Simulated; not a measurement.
Consider Ni.

```xyz
1
Lattice="-1.3377 1.3377 1.4806 1.3377 -1.3377 1.4806 1.3377 1.3377 -1.4806" Properties=species:S:1:pos:R:3 pbc="T T T"
Ni    0.0000    0.0000    0.0000
```

Space group I4/mmm; a cell that goes back to a database of computed crystals (as listed there, or changed since), not necessarily the ambient phase.

These are results of DFT, PBE, PAW with the program's default frozen-core files, fully relativistic files with spin-orbit coupling, not measurements.

Question: What will maps of the valence pseudo-density and electron localisation function show?

Answer: Ni–Ni (2.40 Å): ρ is about 0.36 e/Å³ halfway; the ELF is about 0.25 at the midpoint; no localised pair shows between them.
Ni–Ni (2.68 Å): ρ is about 0.27 e/Å³ halfway; the ELF is about 0.25 at the midpoint (no localised pair shows between them).

Question: Does the calculation make it a metal, or give it a gap?

Answer: It is metallic or semimetallic at this level of theory: no gap opens.

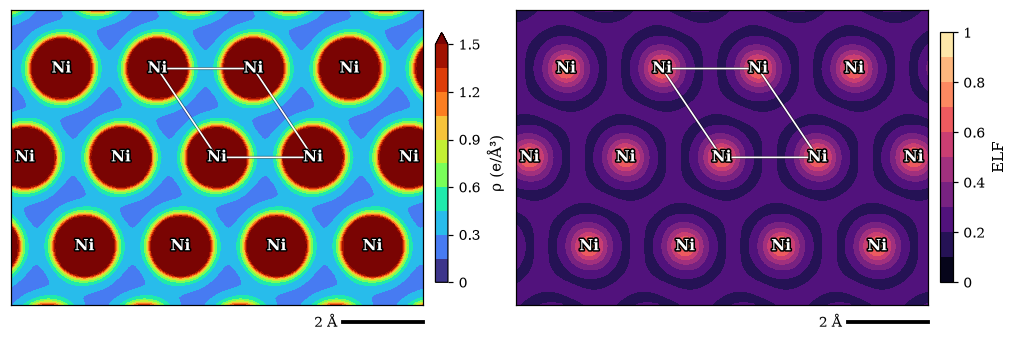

Computed valence pseudo-density and electron localisation function on the (101̄) plane of the calculation cell, in this order. 

In a PAW calculation such maps are meaningful between the atoms, not at the nuclei.

The run behind this took 6.7 s on 3 threads of Arm Neoverse V2, with a peak memory of 0.42 GiB. The command was `dft run input.yaml --threads 3 --pin off --max-ram 6144MiB --backend cpu --events-out ev --progress --plain --runs-dir out`. The host was shared, so the time is rough. The program was a development build.
